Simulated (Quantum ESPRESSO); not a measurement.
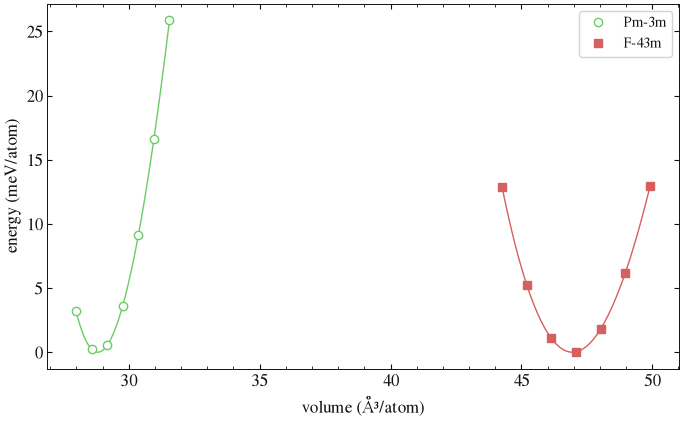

The plot gives the computed energy against volume, with one curve for each structure, for SnTe. Each energy curve has its own zero, so the curves don't rank the structures.

Method: plane-wave DFT, no spin polarisation; energies at scaled volumes of the given cell, shape and fractions fixed, counted from the fit's minimum, third-order Birch-Murnaghan fit (Quantum ESPRESSO 7.5). Level: PBE.

- k mesh: 7×7×7
- occupations: Fermi–Dirac
- smearing width: 0.05 eV
- potentials: SSSP 1.3 efficiency PBE
- wave cutoff: 816.3 eV
- density cutoff: 6531 eV

Question: Order the curves by fitted equilibrium volume, smallest first.

Answer: Pm-3m 28.813, F-43m 46.953 Å³/atom.

Question: Order the curves by fitted bulk modulus, smallest first.

Answer: F-43m 24.4, Pm-3m 39.8 GPa.

Run times: of two timed runs behind this (PBE equation of state; inputs of 2 atoms), the shorter took 2.5 min of wall time and the longer 3 min, on one thread of AMD EPYC 9R45 (Zen 5) or Arm Neoverse V1. The hosts were shared with other jobs, which can slow a run.
